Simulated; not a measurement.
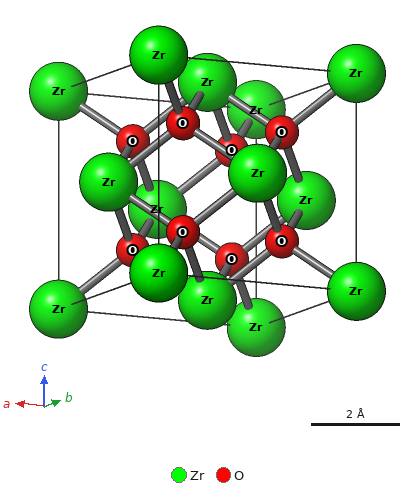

*The input geometry (ball-and-stick view of the cell 4 times as large as that of the calculation, set on its symmetry axes, seen at an oblique angle).*

Near neighbours in the crystal (not all of them lie inside the picture): Zr has 8 O at 2.20 Å; O has 4 Zr at 2.20 Å.

## Geometry relaxation, with input and output: ZrO$_{2}$

ZrO$_{2}$ (Fm-3m, 3 atoms in the cell), computed with DFT PBE+D3(BJ), scalar-relativistic, plane waves, PAW, no spin polarisation.

The structure derives from an entry of the Crystallography Open Database.

Log
```
Engine: dft, x86_64-unknown-linux-gnu
Pseudopotentials: kind: paw
Pseudopotential: Zr, paw, valence charge 12, recommended cutoff 420 eV (normal), Zr.paw
Pseudopotential: O, paw, valence charge 6, recommended cutoff 420 eV (normal), O.paw
Functional definition: PBE
  parameter kappa = 0.804
  parameter beta = 0.06672455060314922
  exchange = pbe_x(kappa = kappa, mu = beta*pi^2/3)
  correlation = pbe_c(beta = beta)
Crystal: 3 atoms, lattice volume = 32.581 Å³
Basis set: ecut = 420 eV, 609 PW (Γ), exchange–correlation on 48×48×48 points (8 copies of the dense FFT grid, shifted against one another)
Bands: 16, of which v1, the nominal top of the filled ones, is band 12 counted from 1 (11 counted from 0)
Symmetry: 48 space group operations
Space group: Fm-3m (ITA 225), of the structure as read, at distance tolerance 3.2e-5 Å
k-points: 16 of 216
Non-local potential: Zr, projectors of the file, l = 0: 3, l = 1: 2, l = 2: 2, l = 3: 2
Non-local potential: O, projectors of the file, l = 0: 2, l = 1: 2, l = 2: 1
PAW form: soft (Blöchl's): semilocal exchange-correlation on the pseudo side does not see the compensation charge
PAW one-centre angular grid: Zr, 590 points (default); XC on 64 Gauss nodes
PAW one-centre angular grid: O, 110 points (default); XC on 64 Gauss nodes
Initial density: superposition of atomic densities (neutral atoms: chi_scale 0, normalization atom), corrected by the library's trained network
Initial wavefunctions: pseudopotential atomic-orbital guess
Functional: x = pbe(κ = 0.804, μ = 0.2195149727645171), c = pbe(β = 0.06672455060314922)
SCF iter   1: F=—  HF=-5324.613133 eV  |F-HF|=—  |Δ(HF+E_count)|=         —  Δρ=2.24e-3  dr2=1.08e-3  ethr=1.77e-3  ⟨swp⟩=6.1  Hψ=1227  notcnv=0
preconditioner: auto → none  [insulator: Δε(μ)=3.425 eV  Ē_g=17.353 eV  σ=0.020 eV  W_gap=1.00  n_scr=14 (ndim 8)  ℏωp=30.5 eV  f_vac=0.023  D(μ)=0.00/eV (n_scr^D=0)  ε∞_Penn≈4.1]
SCF iter   2: F=—  HF=-5324.613156 eV  |F-HF|=—  |Δ(HF+E_count)|=   2.26e-5  Δρ=1.54e-3  dr2=5.89e-4  ethr=4.49e-6  ⟨swp⟩=2.1  Hψ=643  notcnv=0
SCF iter   3: F=—  HF=-5324.613044 eV  |F-HF|=—  |Δ(HF+E_count)|=   1.12e-4  Δρ=5.99e-4  dr2=1.77e-5  ethr=2.46e-6  ⟨swp⟩=2.0  Hψ=364  notcnv=0
SCF iter   4: F=—  HF=-5324.612999 eV  |F-HF|=—  |Δ(HF+E_count)|=   4.49e-5  Δρ=1.58e-4  dr2=1.43e-6  ethr=7.38e-8  ⟨swp⟩=2.0  Hψ=445  notcnv=0
iter 5 did not close the SCF: its close was put off for the readings that it lacked (scf_convergence_deferred on its scf_iter line)
SCF iter   5: F=-5324.613006 eV  HF=-5324.613006 eV  |F-HF|=2.78e-8  |Δ(HF+E_count)|=   6.72e-6  Δρ=1.34e-5  dr2=1.64e-8  ethr=5.97e-9  ⟨swp⟩=2.0  Hψ=447  notcnv=0
SCF iter   6: F=-5324.613006 eV  HF=-5324.613006 eV  |F-HF|=2.00e-10  |Δ(HF+E_count)|=   3.26e-8  Δρ=1.69e-6  dr2=5.28e-10  ethr=6.83e-11  ⟨swp⟩=5.3  Hψ=1484  notcnv=0
SCF 1 converged in 6 iterations: F = -5324.613006 eV  dr2 = 5.28e-10
  greatest PAW one-centre occupation: 0.995 electrons in one spin orbital (limit 2), on the Zr atom at site 0 (counted from 0), in its partial waves of l = 0
relax step   1: F+E_penalty+E_count = -5324.61300609 eV  Δ(F+E_penalty+E_count) = +0.000e0 eV  max|allowed force component| = 4.240e-18 eV/Å  Δτ_max = 0.0000 Å  P = +2.601 GPa  Ω = 32.581 Å³  (6 SCF iters, dr2 threshold 1.00e-7 eV, accepted)
Crystal: 3 atoms, lattice volume = 32.967 Å³
Basis set: ecut = 420 eV, 645 PW (Γ), exchange–correlation on 48×48×48 points (8 copies of the dense FFT grid, shifted against one another)
Initial density: handed on by an earlier stage of this run
Initial wavefunctions: those handed on with the density
iter 1 solved again at ethr=5.41e-6 eV; its pass at ethr=3.10e-3 eV (dr2=1.30e-3 eV) is discarded
SCF iter   1: F=—  HF=-5324.614246 eV  |F-HF|=—  |Δ(HF+E_count)|=         —  Δρ=1.95e-3  dr2=1.03e-3  ethr=5.41e-6  ⟨swp⟩=1.2  Hψ=1473  notcnv=0
preconditioner: auto → none  [insulator: Δε(μ)=3.343 eV  Ē_g=17.248 eV  σ=0.020 eV  W_gap=1.00  n_scr=14 (ndim 8)  ℏωp=30.3 eV  f_vac=0.027  D(μ)=0.00/eV (n_scr^D=0)  ε∞_Penn≈4.1]
SCF iter   2: F=—  HF=-5324.614087 eV  |F-HF|=—  |Δ(HF+E_count)|=   1.59e-4  Δρ=1.17e-3  dr2=4.01e-4  ethr=4.31e-6  ⟨swp⟩=2.0  Hψ=448  notcnv=0
SCF iter   3: F=—  HF=-5324.613994 eV  |F-HF|=—  |Δ(HF+E_count)|=   9.28e-5  Δρ=2.97e-4  dr2=2.92e-5  ethr=1.67e-6  ⟨swp⟩=2.0  Hψ=358  notcnv=0
SCF iter   4: F=—  HF=-5324.613881 eV  |F-HF|=—  |Δ(HF+E_count)|=   1.13e-4  Δρ=8.55e-5  dr2=1.93e-6  ethr=1.21e-7  ⟨swp⟩=2.0  Hψ=357  notcnv=0
SCF iter   5: F=-5324.613882 eV  HF=-5324.613882 eV  |F-HF|=2.53e-8  |Δ(HF+E_count)|=   1.29e-6  Δρ=1.01e-5  dr2=2.28e-8  ethr=1.25e-9  ⟨swp⟩=9.3  Hψ=1860  notcnv=0
SCF 2 converged in 5 iterations: F = -5324.613882 eV  dr2 = 2.28e-8
relax step   2: F+E_penalty+E_count = -5324.61388244 eV  Δ(F+E_penalty+E_count) = -8.763e-4 eV  max|allowed force component| = 5.782e-18 eV/Å  Δτ_max = 0.0000 Å  P = -0.432 GPa  Ω = 32.967 Å³  energy of the carried Pulay correction = -1.700e-3 eV  (5 SCF iters, dr2 threshold 3.00e-7 eV, accepted)
Crystal: 3 atoms, lattice volume = 32.911 Å³
iter 1 solved again at ethr=1.11e-7 eV; its pass at ethr=3.10e-3 eV (dr2=2.66e-5 eV) is discarded
SCF iter   1: F=—  HF=-5324.614321 eV  |F-HF|=—  |Δ(HF+E_count)|=         —  Δρ=2.83e-4  dr2=2.13e-5  ethr=1.11e-7  ⟨swp⟩=2.1  Hψ=1486  notcnv=0
preconditioner: auto → none  [insulator: Δε(μ)=3.367 eV  Ē_g=17.267 eV  σ=0.020 eV  W_gap=1.00  n_scr=14 (ndim 8)  ℏωp=30.4 eV  f_vac=0.024  D(μ)=0.00/eV (n_scr^D=0)  ε∞_Penn≈4.1]
SCF iter   2: F=—  HF=-5324.614204 eV  |F-HF|=—  |Δ(HF+E_count)|=   1.18e-4  Δρ=1.74e-4  dr2=9.03e-6  ethr=8.86e-8  ⟨swp⟩=2.0  Hψ=384  notcnv=0
SCF iter   3: F=—  HF=-5324.614202 eV  |F-HF|=—  |Δ(HF+E_count)|=   2.18e-6  Δρ=3.89e-5  dr2=4.96e-7  ethr=3.76e-8  ⟨swp⟩=2.0  Hψ=355  notcnv=0
SCF iter   4: F=-5324.614202 eV  HF=-5324.614202 eV  |F-HF|=1.18e-8  |Δ(HF+E_count)|=   4.20e-9  Δρ=1.07e-5  dr2=2.91e-8  ethr=1.25e-9  ⟨swp⟩=8.1  Hψ=1495  notcnv=0
SCF 3 converged in 4 iterations: F = -5324.614202 eV  dr2 = 2.91e-8
relax step   3: F+E_penalty+E_count = -5324.61420160 eV  Δ(F+E_penalty+E_count) = -3.192e-4 eV  max|allowed force component| = 1.855e-18 eV/Å  Δτ_max = 0.0000 Å  P = -0.006 GPa  Ω = 32.911 Å³  energy of the carried Pulay correction = -1.456e-3 eV  (4 SCF iters, dr2 threshold 3.00e-7 eV, accepted)
Basis set: ecut = 420 eV, 645 PW (Γ), exchange–correlation on 50×50×50 points (8 copies of the dense FFT grid, shifted against one another)
Initial wavefunctions: pseudopotential atomic-orbital guess (no wavefunctions were taken with the density)
iter 1 solved again at ethr=3.94e-8 eV; its pass at ethr=3.10e-3 eV (dr2=9.46e-6 eV) is discarded
SCF iter   1: F=—  HF=-5324.615507 eV  |F-HF|=—  |Δ(HF+E_count)|=         —  Δρ=1.56e-4  dr2=5.47e-7  ethr=3.94e-8  ⟨swp⟩=3.4  Hψ=2003  notcnv=0
preconditioner: auto → none  [insulator: Δε(μ)=3.365 eV  Ē_g=17.266 eV  σ=0.020 eV  W_gap=1.00  n_scr=14 (ndim 8)  ℏωp=30.4 eV  f_vac=0.025  D(μ)=0.00/eV (n_scr^D=0)  ε∞_Penn≈4.1]
SCF iter   2: F=—  HF=-5324.615660 eV  |F-HF|=—  |Δ(HF+E_count)|=   1.54e-4  Δρ=7.72e-5  dr2=1.79e-7  ethr=2.28e-9  ⟨swp⟩=2.0  Hψ=432  notcnv=0
SCF iter   3: F=—  HF=-5324.615672 eV  |F-HF|=—  |Δ(HF+E_count)|=   1.18e-5  Δρ=3.55e-5  dr2=7.22e-8  ethr=7.46e-10  ⟨swp⟩=2.0  Hψ=350  notcnv=0
SCF iter   4: F=—  HF=-5324.615675 eV  |F-HF|=—  |Δ(HF+E_count)|=   2.59e-6  Δρ=4.55e-6  dr2=2.26e-9  ethr=3.01e-10  ⟨swp⟩=2.0  Hψ=382  notcnv=0
SCF iter   5: F=-5324.615675 eV  HF=-5324.615675 eV  |F-HF|=1.77e-10  |Δ(HF+E_count)|=   2.33e-8  Δρ=6.02e-7  dr2=4.27e-11  ethr=1.00e-12  ⟨swp⟩=4.8  Hψ=1305  notcnv=0
SCF 4 converged in 5 iterations: F = -5324.615675 eV  dr2 = 4.27e-11
relax step   4: F+E_penalty+E_count = -5324.61567486 eV  Δ(F+E_penalty+E_count) = -1.473e-3 eV  max|allowed force component| = 4.240e-18 eV/Å  Δτ_max = 0.0000 Å  P = +0.074 GPa  Ω = 32.911 Å³  stress off target by 7.40e-2 GPa  SCF on the basis re-selected at this cell (its energy is not comparable with the rows above)  (5 SCF iters)
```

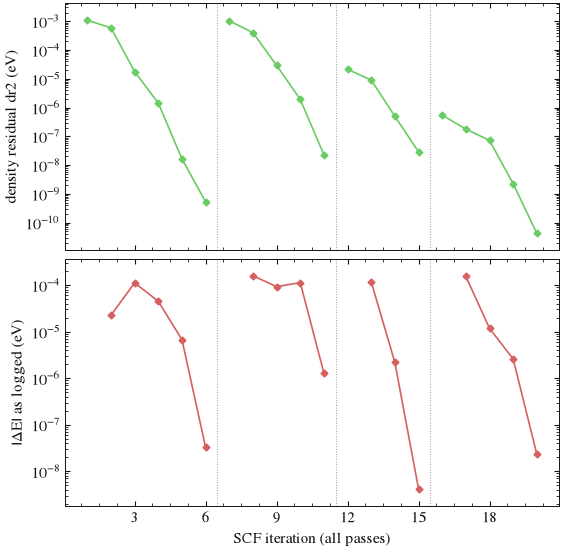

*Convergence of the self-consistent field: density residual dr2 and size of the energy change against the SCF iteration. The dotted lines part the SCF passes of the relaxation: geometry steps, rejected trials and re-solves on a re-selected basis.*

The passes take 6, 5, 4 and 5 iterations.

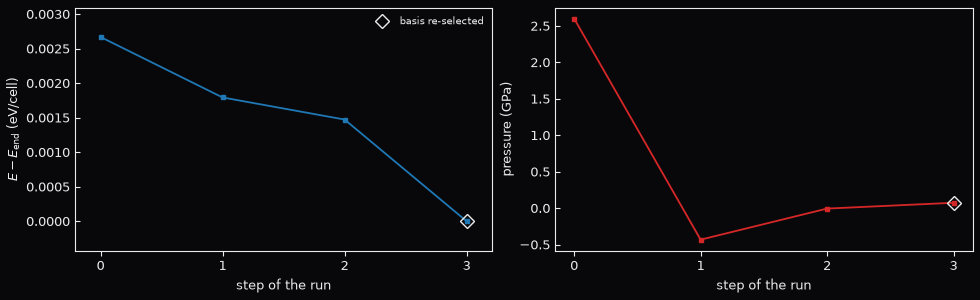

*Progress of the relaxation, step by step (the first geometry is step 0 here and step 1 in the log).*

The atoms keep their places relative to the cell (all moves are under 0.005 Å). Cell: a = b = c 5.070 → 5.087 Å (+0.3 %). Volume +1.0 %. Distances before and after: Zr1–O2 2.195 → 2.203 Å. The space group stays Fm-3m (No. 225). After 2 geometry steps the energy has fallen by 1.2 meV per cell of the calculation. All forces vanish by symmetry, so only the cell relaxes. The pressure goes from 2.60 to 0.07 GPa. A last SCF at the same geometry on a re-selected plane-wave basis shifts the energy by −1.5 meV per cell of the calculation. (Atoms are counted from 1 in the order of the input.)

```
basis re-selected at this cell: Δ(F+E_penalty+E_count) = -1.473e-3 eV, ΔP = +0.080 GPa vs the last step (what re-selecting the basis moved, of the pressure what is left beyond the Pulay correction that the steps carried, after the strain that the cell walked since its last selection, with what the two solves' SCF thresholds leave and, on support functions, any second-order correction that the steps lacked; it is no measure of the basis error at this ecutwfc). The dense FFT grid was sized anew with the basis: this SCF ran on 25×25×25 points, the steps before it on 24×24×24, so part of this shift can come from that change (see relax.cell in the input reference). This SCF's stress stands 7.40e-2 GPa from its target on what of the cell is left free (relax.cell.stress_tol is 1.00e-1 GPa) and its largest allowed force component is 4.24e-18 eV/Å (relax.f_tol is 2.00e-2 eV/Å): within both
SCF converged after 5 iterations
Free energy (F): -5324.615675 eV
Harris-Foulkes:  -5324.615675 eV  (|F-HF|=1.77e-10)
Internal energy: -5324.615675 eV  (E = F + TS)
E sigma→0 (E₀):  -5324.615675 eV
Fermi energy:    13.862874 eV
--- Per-component energies (eV) ---
  E_band       = -60.161676
  E_kinetic    = 688.157918
  E_local      = -1138.690032  (includes V_loc(G=0)·N_el)
  E_nonlocal   = 171.154323
  E_hartree    = 376.157483
  E_xc         = -312.173759
  E_vxc        = -383.131141  (∫ρ·V_xc dr)
  E_paw        = -3268.864580  (= ΣΔE_a)
  E_vpaw       = -149.972674  (= ΣTr[D̂ρ^β])
  E_aug_tail   = 0.005025  (compensation charges beyond the density's cutoff)
  E_ewald      = -1839.559363
  E_disp       = -0.802690  (pairwise vdW)
  E_smearing   = -0.000000  (= −TS)
  E_closure    = -0.000000  (closes the sum)
  Σ components = -5324.615675   (vs F -5324.615675, Δ=0.00e0)
--- Forces (eV/Å), atoms counted from 1 ---
  atom   1  Zr     0.00000000     0.00000000     0.00000000
  atom   2  O     -0.00000000     0.00000000     0.00000000
  atom   3  O     -0.00000000    -0.00000000    -0.00000000
  max |Σ_I F_I| component: 4.63e-18 eV/Å
--- Stress (GPa, compression-positive) ---
        0.073981      -0.000000      -0.000000
       -0.000000       0.073981      -0.000000
       -0.000000      -0.000000       0.073981
  P = ⅓ Tr σ = 0.0740 GPa (0.740 kbar)
--- Band table (eV; the first three rows and the last of 16) ---
  k-point 0: bands = ["-35.8922", "-13.7118", "-13.7118", "-13.7118", "-6.0255", "-3.4584", "6.9397", "6.9397", "6.9397", "11.6471", "11.6471", "11.6471", "15.5452", "15.5452", "18.7742", "21.5651"]
  k-point 1: bands = ["-35.8804", "-13.9012", "-13.7297", "-13.7297", "-5.6592", "-3.7132", "7.1982", "7.1982", "7.6527", "11.0469", "11.2022", "11.2022", "15.9889", "15.9889", "19.3777", "20.9071"]
  k-point 2: bands = ["-35.8567", "-14.2442", "-13.7650", "-13.7650", "-5.1177", "-3.9488", "7.7186", "7.7186", "9.0217", "10.1085", "10.6563", "10.6563", "16.3081", "16.3081", "18.5030", "20.7298"]
  k-point 15: bands = ["-35.8291", "-14.3232", "-14.0395", "-13.8907", "-4.4681", "-4.0777", "6.8340", "8.1961", "9.4054", "10.2209", "10.7641", "12.0322", "16.4093", "16.8775", "18.2146", "18.8731"]
--- Relaxed structure (3 steps of the walk, 3 accepted, 1 SCFs on fresh bases) ---
  F+E_penalty+E_count = -5324.61567486 eV   max|allowed force component| = 4.240e-18 eV/Å   (the final SCF, on the basis selected at the relaxed cell)
  cell:  # Å, volume = 32.9111 Å³
    - [-7.643058049343385e-35, 2.5435327732817288, 2.5435327732817288]
    - [2.5435327732817288, 1.0190744065791177e-34, 2.5435327732817288]
    - [2.5435327732817288, 2.5435327732817288, -1.5286116098686767e-34]
  atoms:
    - { symbol: Zr, position: [1.3928281343260602e-34, -2.089953217138503e-34, -4.728357114339819e-35] }
    - { symbol: O, position: [0.25, 0.25, 0.25] }
    - { symbol: O, position: [0.7500000000000001, 0.7500000000000001, 0.7500000000000001] }
```

Trajectory as extended XYZ (Å, eV, eV/Å), 4 frames, from step=1 to step=4
```
3
Lattice="0.0000 2.5350 2.5350 2.5350 0.0000 2.5350 2.5350 2.5350 0.0000" Properties=species:S:1:pos:R:3:forces:R:3 step=1 energy=-5324.61301 pressure_GPa=2.60
Zr    0.0000    0.0000    0.0000    0.0000   0.0000   0.0000
O     1.2675    1.2675    1.2675    0.0000   0.0000   0.0000
O     3.8025    3.8025    3.8025    0.0000   0.0000   0.0000
3
Lattice="0.0000 2.5450 2.5450 2.5450 0.0000 2.5450 2.5450 2.5450 0.0000" Properties=species:S:1:pos:R:3:forces:R:3 step=2 energy=-5324.61388 pressure_GPa=-0.43
Zr    0.0000    0.0000    0.0000    0.0000   0.0000   0.0000
O     1.2725    1.2725    1.2725    0.0000   0.0000   0.0000
O     3.8174    3.8174    3.8174    0.0000   0.0000   0.0000
3
Lattice="0.0000 2.5435 2.5435 2.5435 0.0000 2.5435 2.5435 2.5435 0.0000" Properties=species:S:1:pos:R:3:forces:R:3 step=3 energy=-5324.61420 pressure_GPa=-0.01
Zr    0.0000    0.0000    0.0000    0.0000   0.0000   0.0000
O     1.2718    1.2718    1.2718    0.0000   0.0000   0.0000
O     3.8153    3.8153    3.8153    0.0000   0.0000   0.0000
3
Lattice="0.0000 2.5435 2.5435 2.5435 0.0000 2.5435 2.5435 2.5435 0.0000" Properties=species:S:1:pos:R:3:forces:R:3 step=4 energy=-5324.61568 pressure_GPa=0.07
Zr    0.0000    0.0000    0.0000    0.0000   0.0000   0.0000
O     1.2718    1.2718    1.2718    0.0000   0.0000   0.0000
O     3.8153    3.8153    3.8153    0.0000   0.0000   0.0000
```

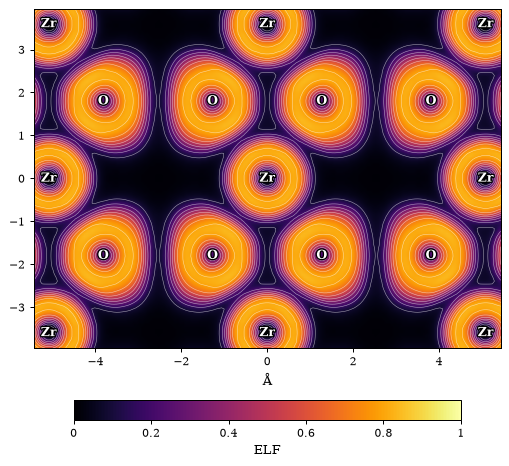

*ELF on the (011) plane of the conventional cell.*

Atoms in the plane: Zr and O. Zr–O (2.20 Å): the ELF peaks at about 0.85 in the valence shell of O, 0.6 Å from its nucleus, and drops to about 0.20 between the two atoms. The strong features right at Zr lie inside the PAW spheres (semicore, d or f shells) and say nothing about bonding. Core electrons are frozen (PAW), so the fields are smoothed inside the atomic spheres.

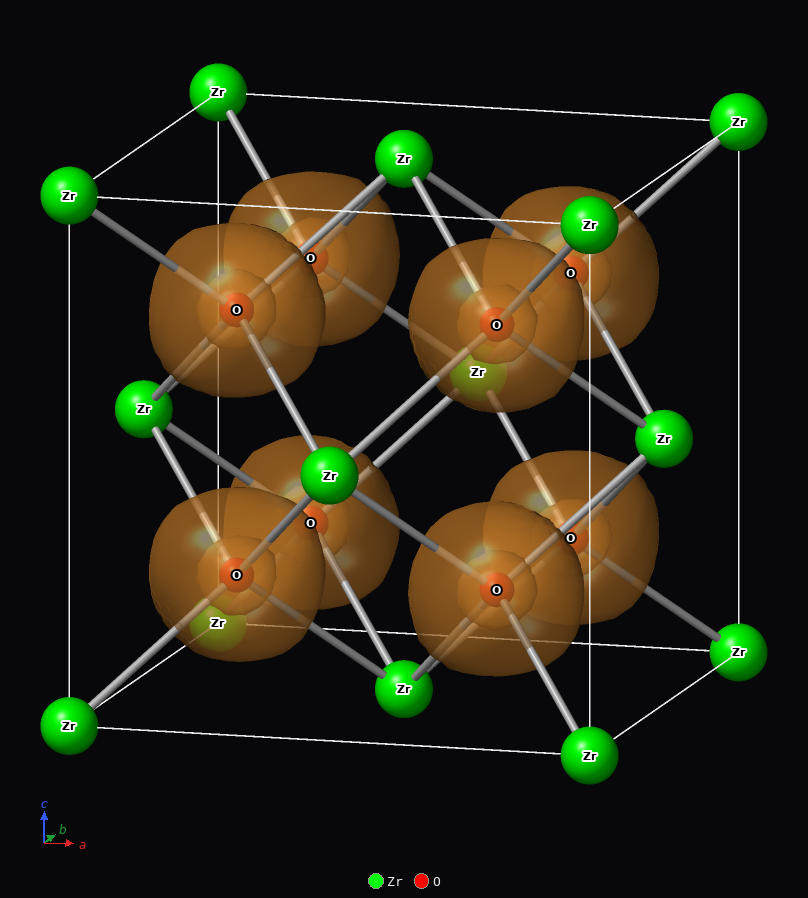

*Isosurface of the ELF at 0.7 (orange), seen slightly off an axis. Core shells and regions of very low density are left out. Sticks mark near contacts. The outline is the cell set on symmetry axes.*

Profiles from the grid: Zr–O (2.20 Å): the ELF peaks at about 0.85 in the valence shell of O, 0.6 Å from its nucleus, and drops to about 0.20 between the two atoms.

The run was set up as follows.

Input
```yaml
crystal:
  lattice:
    - [0.0, 2.535, 2.535]
    - [2.535, 0.0, 2.535]
    - [2.535, 2.535, 0.0]
  atoms:
    - { symbol: Zr, position: [0.0, 0.0, 0.0] }
    - { symbol: O, position: [0.25, 0.25, 0.25] }
    - { symbol: O, position: [0.75, 0.75, 0.75] }
basis:
  ecutwfc: 420
kpoints:
  mp_grid: { grid: [6, 6, 6] }
hamiltonian:
  xc: pbe
  dispersion: d3bj
scf:
  occupations: { method: gaussian, width: 0.02 }
output:
  forces: true
  stress: true
  eigenvalues: true
  write_density: true
  write_potential: true
  elf: true
  volumetric_format: npy
relax:
  adjacent_minimum: "off"
  f_tol: 0.02
  max_steps: 70
  cell: { stress_tol: 0.1 }
```

Launch command:
```bash
dft run input.yaml --threads 2 --pin off --max-ram 5120MiB --backend cpu --events-out ev --progress --plain --runs-dir out
```

Key numbers

- outcome: converged
- space group (tolerance 0.01 Å): Fm-3m (225)
- electrons treated: 24
- free energy: −5324.6157 eV
- Fermi energy: 13.863 eV
- gap on the k-point mesh: 3.36 eV
- pressure: 0.07 GPa
- final volume: 32.91 Å³
- largest force (length of the vector) at the end: under 0.001 eV/Å
- final cell: a = 3.597 Å, b = 3.597 Å, c = 3.597 Å, α = 60.00°, β = 60.00°, γ = 60.00°
- hardware: 2 threads of Intel Xeon (Granite Rapids), 16 GiB of memory available, shared host
- wall time: 1.1 s (CPU time 1.8 s)
- peak memory: 0.37 GiB
